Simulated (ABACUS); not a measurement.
# A series of single points on La

System: La (2 atoms in the cell).
Method: Kohn-Sham DFT of a periodic cell, AM05, GBRV ultrasoft 1.5 PBEsol, no spin polarisation (ABACUS 3.10.1).

The 7 runs differ only in the geometry, by an even scaling of the cell at fixed fractional positions. The structure derives from an entry of the Crystallography Open Database.

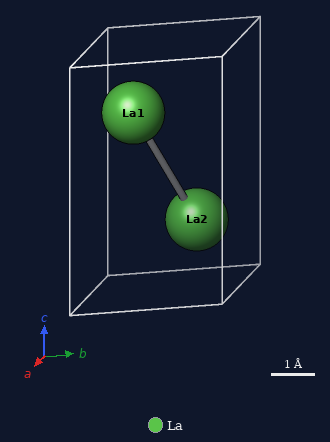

Figure 1. The structure of run 4 (ball-and-stick view of the cell of the calculation, seen slightly off an axis; atoms are numbered from 1 in the order of the input).

### The input of run 4
```
INPUT_PARAMETERS
suffix              La
calculation         scf
basis_type          pw
pseudo_dir          ./
latname             hexagonal
symmetry            1
dft_functional      GGA_X_AM05+GGA_C_AM05
ecutwfc             40
pseudo_rcut         10
nspin               1
nbands              15
ks_solver           dav
smearing_method     fd
smearing_sigma      0.00367493
scf_thr             1e-08
scf_nmax            100
mixing_type         broyden
mixing_beta         0.7
cal_force           1
cal_stress          1
ecutrho             320
kpar                4
```

### File STRU of run 4
```
ATOMIC_SPECIES
La 138.9055 la_pbesol_v1.uspp.F.UPF

LATTICE_CONSTANT
7.0864729673

LATTICE_PARAMETERS
1.6186666667

ATOMIC_POSITIONS
Direct

La
0.0
2
0.6666666667 0.3333333333 0.7500000000 1 1 1
0.3333333333 0.6666666667 0.2500000000 1 1 1
```

### File KPT of run 4
```
K_POINTS
0
Gamma
6 6 4 0 0 0
```

Command:
```bash
OMP_NUM_THREADS=1 mpirun -np 4 abacus > log
```

Lattice vectors (Å) and fractional positions of run 4:
```
   3.750000    0.000000    0.000000
  -1.875000    3.247595    0.000000
   0.000000    0.000000    6.070000
La  0.666667  0.333333  0.750000
La  0.333333  0.666667  0.250000
```

Run 6 differs from it as follows:
```diff
-7.0864729673
+7.1797267267
```

### Results, with one run withheld

```csv
run,volume per atom (Å³),"free energy per atom, from the lowest run given (meV)",pressure (GPa)
1,34.744,2.03,0.71
2,35.483,0.00,0.16
3,36.222,0.42,−0.36
4,36.962,3.16,−0.84
5,37.701,8.06,−1.29
6,38.440,?,?
7,39.179,23.82,−2.12
```

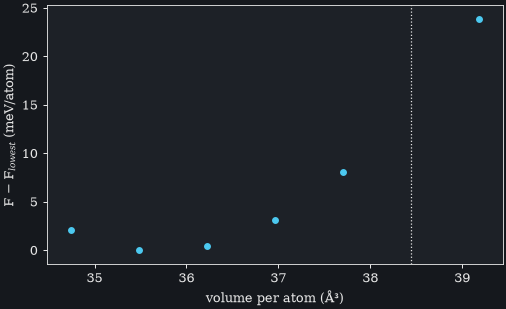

Figure 2. Free energy per atom of the runs given; the dotted line marks run 6.

What should run 6 give?

A cubic polynomial in V^(−2/3) (the Birch–Murnaghan form), fitted to the 6 runs given, misses them by under 0.01 meV per atom. With x = V^(−2/3) − 0.09060 Å⁻², it reads F = 1.8111 − 2443 x + 7.8292e+05 x² − 8.0171e+06 x³ (meV per atom). At run 6 it gives 14.99 meV per atom, and the run itself gives 14.99. The slope of the fit gives a pressure −dF/dV of −1.71 GPa there, and the run prints −1.72 GPa. The fit has its minimum at 35.720 Å³ per atom, where V d²F/dV² gives 25.2 GPa. Cell shape and fractional positions are held, so this is the stiffness under even scaling; the relaxed bulk modulus wasn't computed.

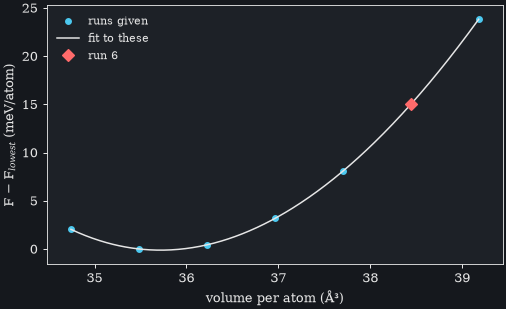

Figure 3. The fit and the withheld run.

### Some lines of the output (run 6)
```
[...]
                          Volume (Bohr^3) = 518.814
                             Volume (A^3) = 76.8802
 E_Fermi        0.7917714083         10.7726026666
 E_Fermi        0.7859969383         10.6940369720
 E_Fermi        0.7861009834         10.6954525778
 E_Fermi        0.7861474404         10.6960846581
 E_Fermi        0.7860753245         10.6951034705
 E_KS(sigma->0) -203.9633010518      -2775.0630771934
 E_Fermi        0.7860789349         10.6951525919
 final etot is -2775.0815964 eV
 EFERMI = 10.695152592 eV
 TOTAL-PRESSURE: -17.184631 KBAR
 !FINAL_ETOT_IS -2775.0815964149664978 eV
```

Run times: 7 timed runs behind this (AM05 equation of state; inputs of 2 atoms) took 42 to 47 s of wall time each (median 45 s), on 4 MPI ranks of Intel Xeon Platinum 8488C (Sapphire Rapids). The hosts were shared, so the times are rough.
